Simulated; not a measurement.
## AlRu: 5 runs along one coordinate

System: AlRu (Cmmm, 2 atoms in the cell).
Method: DFT PBE, scalar-relativistic, plane waves, PAW, no spin polarisation.

The 5 runs differ only in the geometry, by a strain of the cell at fixed fractional positions. Against run 3, the strain is εxz = η. The structure derives from an entry of the Crystallography Open Database.

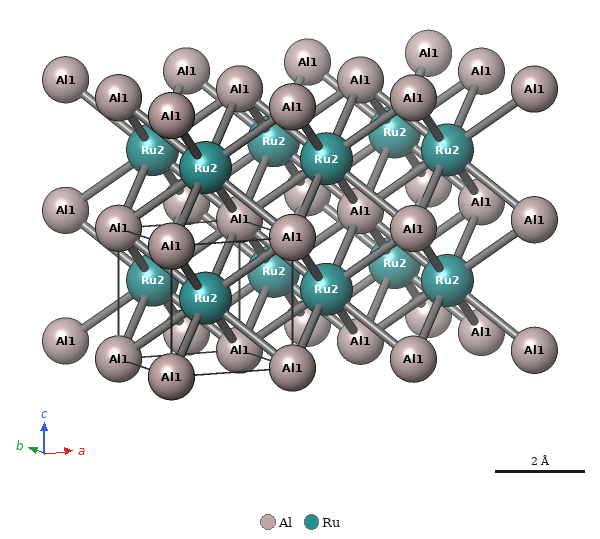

Figure 1. The structure of run 3 (ball-and-stick view of the cell of the calculation, repeated 3 × 2 × 2, seen slightly off an axis; atoms are numbered from 1 in the order of the input). An atom can appear more than once, as a periodic image.

### Input of run 3
```yaml
crystal:
  lattice:
    - [2.9916, 0.0, 0.0112185]
    - [0.0, 2.9916, 0.0]
    - [0.0112185, 0.0, 2.9916]
  atoms:
    - { symbol: Al, position: [0.0, 0.0, 0.0] }
    - { symbol: Ru, position: [0.5, 0.5, 0.5] }
basis:
  ecutwfc: 420
kpoints:
  mp_grid: { grid: [16, 16, 16] }
hamiltonian:
  xc: pbe
scf:
  occupations: { method: gaussian, width: 0.15 }
output:
  forces: true
  stress: true
  eigenvalues: true
```

Command:
```bash
dft run input.yaml --threads 1 --pin off --max-ram 2560MiB --backend cpu --events-out ev --progress --plain --runs-dir out
```

Lattice vectors (Å) and fractional positions of run 3:
```
   2.991600    0.000000    0.011218
   0.000000    2.991600    0.000000
   0.011218    0.000000    2.991600
Al  0.000000  0.000000  0.000000
Ru  0.500000  0.500000  0.500000
```

Run 4 differs from it as follows:
```diff
-    - [2.9916, 0.0, 0.0112185]
+    - [2.9916, 0.0, 0.022437]
-    - [0.0112185, 0.0, 2.9916]
+    - [0.022437, 0.0, 2.9916]
```

### Results, with one run withheld

| run | strain parameter η (%) | free energy per atom, from the lowest run given (meV) | pressure (GPa) |
| --- | --- | --- | --- |
| 1 | −3.3750 | 19.44 | 3.37 |
| 2 | −1.8750 | 4.63 | 2.81 |
| 3 | 0.0000 | 0.00 | 2.64 |
| 4 | 0.3750 | ? | ? |
| 5 | 1.8750 | 10.80 | 3.04 |

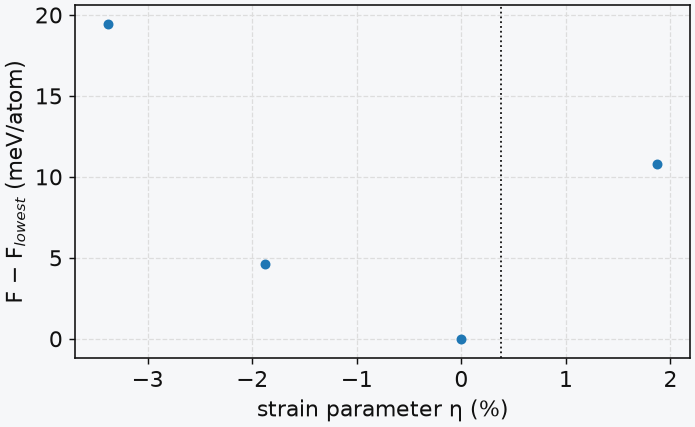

Figure 2. Free energy per atom of the runs given; the dotted line marks run 4.

Fit the runs given and predict run 4.

A quadratic polynomial in the coordinate, fitted to the 4 runs given, misses them by under 0.01 meV per atom. With x = η + 0.8438, it reads F = 0.17443 − 2.0574 x + 2.1942 x² (meV per atom). At run 4 it gives 0.93 meV per atom, and the run itself gives 0.93. The fit has its minimum at η = −0.3750 %.

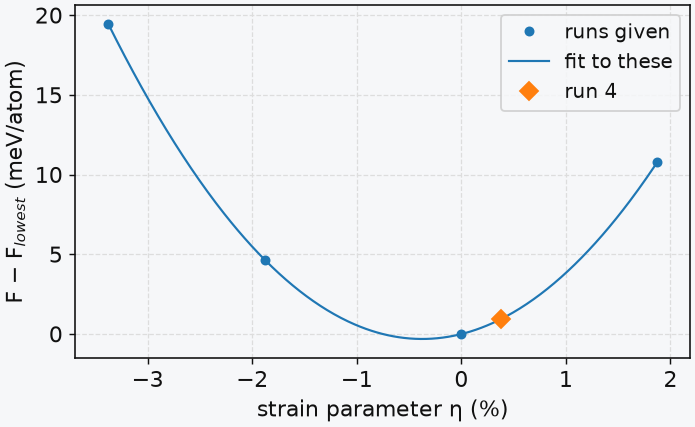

Figure 3. The fit and the withheld run.

### Output, shortened to warnings, some set-up lines, iterations and results (run 4)
```
Basis set: ecut = 420 eV, 489 PW (Γ), exchange–correlation on 40×40×40 points (8 copies of the dense FFT grid, shifted against one another)
Symmetry: 8 space group operations
k-points: 657 of 4096
Initial density: superposition of atomic densities (neutral atoms: chi_scale 0, normalization atom), corrected by the library's trained network
[...]
SCF iter   1: F=—  HF=-6417.471411 eV  |F-HF|=—  |Δ(HF+E_count)|=         —  Δρ=3.19e-3  dr2=3.22e-3  ethr=1.77e-3  ⟨swp⟩=5.0  Hψ=45079  notcnv=0
SCF iter   2: F=—  HF=-6417.471074 eV  |F-HF|=—  |Δ(HF+E_count)|=   3.37e-4  Δρ=2.00e-3  dr2=1.44e-3  ethr=1.70e-5  ⟨swp⟩=2.4  Hψ=16448  notcnv=0
SCF iter   3: F=—  HF=-6417.470797 eV  |F-HF|=—  |Δ(HF+E_count)|=   2.77e-4  Δρ=2.94e-4  dr2=1.58e-5  ethr=7.55e-6  ⟨swp⟩=2.1  Hψ=11796  notcnv=0
SCF iter   4: F=—  HF=-6417.470689 eV  |F-HF|=—  |Δ(HF+E_count)|=   1.08e-4  Δρ=9.39e-5  dr2=9.90e-7  ethr=8.30e-8  ⟨swp⟩=2.1  Hψ=12220  notcnv=0
SCF iter   5: F=-6417.470689 eV  HF=-6417.470689 eV  |F-HF|=9.50e-9  |Δ(HF+E_count)|=   2.02e-8  Δρ=1.23e-5  dr2=1.39e-8  ethr=5.21e-9  ⟨swp⟩=2.1  Hψ=14830  notcnv=0
SCF iter   6: F=-6417.470689 eV  HF=-6417.470689 eV  |F-HF|=5.90e-10  |Δ(HF+E_count)|=   5.87e-9  Δρ=3.85e-6  dr2=1.33e-9  ethr=7.30e-11  ⟨swp⟩=2.4  Hψ=31906  notcnv=0
SCF 1 converged in 6 iterations: F = -6417.470689 eV  dr2 = 1.33e-9
SCF converged after 6 iterations
Free energy (F): -6417.470689 eV
Harris-Foulkes:  -6417.470689 eV  (|F-HF|=5.90e-10)
Internal energy: -6417.451690 eV  (E = F + TS)
E sigma→0 (E₀):  -6417.461189 eV
Entropy (-TS):   -0.019000 eV (-9.500 meV/atom)
Fermi energy:    16.132847 eV
--- Per-component energies (eV) ---
  E_band       = -119.757780
  E_kinetic    = 543.339926
  E_local      = -1798.092719  (includes V_loc(G=0)·N_el)
  E_nonlocal   = 354.655343
  E_hartree    = 639.005751
  E_xc         = -232.262613
  E_vxc        = -270.774513  (∫ρ·V_xc dr)
  E_paw        = -3929.240244  (= ΣΔE_a)
  E_vpaw       = -226.897445  (= ΣTr[D̂ρ^β])
  E_aug_tail   = -0.000173  (compensation charges beyond the density's cutoff)
  E_ewald      = -1994.856961
  E_smearing   = -0.019000  (= −TS)
  E_closure    = -0.000000  (closes the sum)
  Σ components = -6417.470689   (vs F -6417.470689, Δ=0.00e0)
--- Forces (eV/Å), atoms counted from 1 ---
  atom   1  Al     0.00000000     0.00000000    -0.00000000
  atom   2  Ru     0.00000000     0.00000000     0.00000000
  max |Σ_I F_I| component: 9.86e-32 eV/Å
--- Stress (GPa, compression-positive) ---
        2.673066      -0.000000      -1.949288
       -0.000000       2.678058      -0.000000
       -1.949288      -0.000000       2.673066
  P = ⅓ Tr σ = 2.6747 GPa (26.747 kbar)
```

Time and hardware: 5 timed runs behind this (PBE single point; inputs of 2 atoms) needed 7 to 7.6 s of wall time each (median 7.3 s), on one thread of Intel Xeon Platinum 8488C (Sapphire Rapids). The hosts were shared, and the program was a development build.
